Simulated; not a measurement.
## Run report: SnS2, single-point calculation

SnS2 (P-1, 3 atoms in the cell), computed with DFT, PBE, plane waves, PAW, no spin polarisation.

The structure derives from a Materials Project entry.

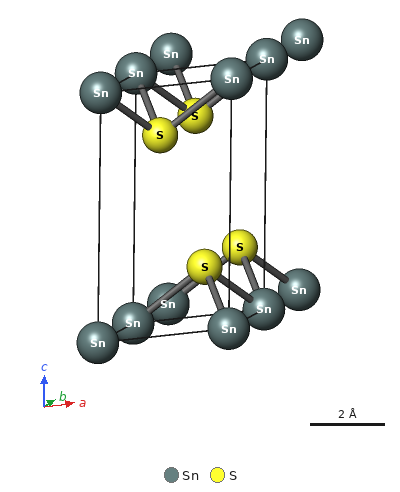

*The structure (ball-and-stick view of the cell of the calculation, set on other vectors, repeated 1 × 2 × 1, seen slightly off an axis).*

Input file:
```yaml
crystal:
  lattice:
    - [3.7031249149, 0.0, 0.0]
    - [-1.8515624575, 3.2070002497, 0.0]
    - [0.6144908576, 0.0, 6.8276761961]
  atoms:
    - { symbol: Sn, position: [0.0, 0.0, 0.0] }
    - { symbol: S, position: [0.2979760786, 0.6667769806, 0.2163607697] }
    - { symbol: S, position: [0.7020239214, 0.3332230194, 0.7836392303] }
kpoints:
  mp_grid: { grid: [12, 12, 4] }
hamiltonian:
  xc: pbe
scf:
  occupations: { method: gaussian, width: 0.02 }
  mixing: { algorithm: anderson, beta: 0.2, ndim: 4 }
output:
  forces: true
  eigenvalues: true
  stress: true
accuracy: low
```

Run as:
```bash
dft run input.yaml --threads 1 --pin off --max-ram 2560MiB --backend cpu --events-out ev --progress --plain --runs-dir out
```

Log:
```
Engine: dft, x86_64-unknown-linux-gnu
Pseudopotentials: kind: paw
Pseudopotential: Sn, paw, valence charge 14, recommended cutoff 420 eV (normal), Sn.paw
Pseudopotential: S, paw, valence charge 6, recommended cutoff 420 eV (normal), S.paw
Functional definition: PBE
  parameter kappa = 0.804
  parameter beta = 0.06672455060314922
  exchange = pbe_x(kappa = kappa, mu = beta*pi^2/3)
  correlation = pbe_c(beta = beta)
Crystal: 3 atoms, lattice volume = 81.085 Å³
Basis set: ecut = 420 eV, 1595 PW (Γ), exchange–correlation on 50×50×96 points (8 copies of the dense FFT grid, shifted against one another)
Bands: 17, of which v1, the nominal top of the filled ones, is band 13 counted from 1 (12 counted from 0)
Symmetry: 2 space group operations
Space group: P-1 (ITA 2), of the structure as read, at distance tolerance 4.3e-5 Å
k-points: 292 of 576
Non-local potential: Sn, projectors of the file, l = 0: 2, l = 1: 2, l = 2: 2, l = 3: 2
Non-local potential: S, projectors of the file, l = 0: 2, l = 1: 2, l = 2: 2
PAW form: soft (Blöchl's): semilocal exchange-correlation on the pseudo side does not see the compensation charge
PAW one-centre angular grid: Sn, 590 points (default); XC on 64 Gauss nodes
PAW one-centre angular grid: S, 110 points (default); XC on 64 Gauss nodes
Initial density: superposition of atomic densities (neutral atoms: chi_scale 0, normalization atom), corrected by the library's trained network
Initial wavefunctions: pseudopotential atomic-orbital guess
Functional: x = pbe(κ = 0.804, μ = 0.2195149727645171), c = pbe(β = 0.06672455060314922)
SCF iter   1: F=—  HF=-7829.483935 eV  |F-HF|=—  |Δ(HF+E_count)|=         —  Δρ=1.31e-3  dr2=1.59e-3  ethr=1.77e-3  ⟨swp⟩=6.5  Hψ=30000  notcnv=0
preconditioner: auto → Resta (q_TF=auto, 2.257 Å⁻¹)  ε∞=2.8  [insulator: Δε(μ)=1.474 eV  Ē_g=15.888 eV  σ=0.020 eV  W_gap=1.00  n_scr=22 (ndim 4)  ℏωp=21.0 eV  f_vac=0.161  D(μ)=0.00/eV (n_scr^D=0)  ε∞_Penn≈2.8]
SCF iter   2: F=—  HF=-7829.483373 eV  |F-HF|=—  |Δ(HF+E_count)|=   5.63e-4  Δρ=1.04e-3  dr2=8.01e-4  ethr=6.10e-6  ⟨swp⟩=2.0  Hψ=11156  notcnv=0  κ⁻¹=1.0e0(r=1)
SCF iter   3: F=—  HF=-7829.483358 eV  |F-HF|=—  |Δ(HF+E_count)|=   1.48e-5  Δρ=6.69e-4  dr2=2.96e-4  ethr=3.08e-6  ⟨swp⟩=2.0  Hψ=8759  notcnv=0  κ⁻¹=4.5e-2(r=2)
SCF iter   4: F=—  HF=-7829.483518 eV  |F-HF|=—  |Δ(HF+E_count)|=   1.60e-4  Δρ=2.57e-4  dr2=3.96e-5  ethr=1.14e-6  ⟨swp⟩=2.1  Hψ=8346  notcnv=0  κ⁻¹=3.4e-4(r=3)
SCF iter   5: F=—  HF=-7829.483491 eV  |F-HF|=—  |Δ(HF+E_count)|=   2.71e-5  Δρ=8.08e-5  dr2=5.36e-6  ethr=1.52e-7  ⟨swp⟩=3.0  Hψ=8693  notcnv=0  κ⁻¹=1.3e-5(r=3)
SCF iter   6: F=—  HF=-7829.483497 eV  |F-HF|=—  |Δ(HF+E_count)|=   6.43e-6  Δρ=3.82e-5  dr2=1.24e-6  ethr=2.06e-8  ⟨swp⟩=2.7  Hψ=8558  notcnv=0  κ⁻¹=4.1e-3(r=3)
SCF iter   7: F=—  HF=-7829.483499 eV  |F-HF|=—  |Δ(HF+E_count)|=   1.92e-6  Δρ=2.52e-5  dr2=3.71e-7  ethr=4.76e-9  ⟨swp⟩=2.0  Hψ=6368  notcnv=0  κ⁻¹=3.6e-4(r=3)
SCF iter   8: F=—  HF=-7829.483500 eV  |F-HF|=—  |Δ(HF+E_count)|=   5.54e-7  Δρ=1.66e-5  dr2=1.36e-7  ethr=1.43e-9  ⟨swp⟩=3.0  Hψ=9065  notcnv=0  κ⁻¹=7.5e-3(r=3)
SCF iter   9: F=-7829.483500 eV  HF=-7829.483500 eV  |F-HF|=8.10e-8  |Δ(HF+E_count)|=   1.55e-7  Δρ=1.20e-5  dr2=7.34e-8  ethr=3.85e-10  ⟨swp⟩=4.8  Hψ=19449  notcnv=0
SCF 1 converged in 9 iterations: F = -7829.483500 eV  dr2 = 7.34e-8
  greatest PAW one-centre occupation: 0.993 electrons in one spin orbital (limit 2), on the Sn atom at site 0 (counted from 0), in its partial waves of l = 2
SCF converged after 9 iterations
Stability not checked: this state was not tested for a lower state beside it, because the mixer in use, unlike msr1, does not test its closes by its own steps (another_mixer; see scf.mixing.algorithm and scf.lower_state_search)
Free energy (F): -7829.483500 eV
Harris-Foulkes:  -7829.483500 eV  (|F-HF|=8.10e-8)
Internal energy: -7829.483500 eV  (E = F + TS)
E sigma→0 (E₀):  -7829.483500 eV
Fermi energy:    4.933517 eV
--- Per-component energies (eV) ---
  E_band       = -172.486342
  E_kinetic    = 399.113906
  E_local      = -2111.074801  (includes V_loc(G=0)·N_el)
  E_nonlocal   = 26.847594
  E_hartree    = 1077.640131
  E_xc         = -574.059360
  E_vxc        = -267.841836  (∫ρ·V_xc dr)
  E_paw        = -5343.121602  (= ΣΔE_a)
  E_vpaw       = -374.803207  (= ΣTr[D̂ρ^β])
  E_aug_tail   = 0.000003  (compensation charges beyond the density's cutoff)
  E_ewald      = -1304.829370
  E_smearing   = -0.000000  (= −TS)
  E_closure    = -0.000000  (closes the sum)
  Σ components = -7829.483500   (vs F -7829.483500, Δ=0.00e0)
--- Forces (eV/Å), atoms counted from 1 ---
  atom   1  Sn     0.00000000     0.00000000     0.00000000
  atom   2  S      0.00034705     0.00048059     0.00164511
  atom   3  S     -0.00034705    -0.00048059    -0.00164511
  max |Σ_I F_I| component: 0.00e0 eV/Å
--- Stress (GPa, compression-positive) ---
       -0.001610      -0.002669      -0.056708
       -0.002669       0.016312      -0.025243
       -0.056708      -0.025243       0.126135
  P = ⅓ Tr σ = 0.0469 GPa (0.469 kbar)
--- Band table (eV; the first three rows and the last of 292) ---
  k-point 0: bands = ["-16.5492", "-16.5490", "-16.5135", "-16.4904", "-16.4904", "-9.0758", "-7.3337", "-0.7567", "3.7102", "3.7161", "3.8400", "4.0628", "4.0797", "6.2226", "7.9758", "9.5897", "9.6024"]
  k-point 1: bands = ["-16.5492", "-16.5490", "-16.5135", "-16.4904", "-16.4904", "-9.0624", "-7.3650", "-0.6213", "3.4408", "3.7037", "3.7146", "4.0776", "4.0785", "6.5558", "7.9749", "9.5739", "9.5855"]
  k-point 2: bands = ["-16.5492", "-16.5490", "-16.5135", "-16.4904", "-16.4904", "-9.0486", "-7.3965", "-0.4716", "3.0882", "3.6929", "3.7180", "4.0755", "4.0928", "6.8312", "7.9716", "9.5562", "9.5717"]
  k-point 291: bands = ["-16.6161", "-16.5228", "-16.5204", "-16.4642", "-16.4607", "-7.2939", "-6.8025", "-2.4115", "0.0015", "2.0195", "2.4149", "3.6392", "3.9216", "5.7880", "9.1233", "10.1728", "10.7267"]
```

Summary:

| quantity | value |
| --- | --- |
| outcome | converged |
| space group (tolerance 0.01 Å) | P-1 (2) |
| electrons treated | 26 |
| free energy | −7829.4835 eV |
| Fermi energy | 4.934 eV |
| gap on the k-point mesh | 1.48 eV |
| pressure | 0.05 GPa |
| largest force (length of the vector) | 0.002 eV/Å |
| hardware | 1 thread of Intel Xeon @ 2.50GHz (Skylake/Cascade Lake), 32 GiB of memory available, shared host |
| wall time | 24 s |
| peak memory | 0.62 GiB |

Notes:

Settings chosen away from the usual ones: scf.mixing.algorithm set to anderson; scf.mixing.beta set to 0.2; scf.mixing.ndim set to 4; accuracy set to low; basis.ecutwfc removed. These settings are looser than, or depart from, a standard set-up, so the numbers are not reference values for this system. The input asks for low accuracy.
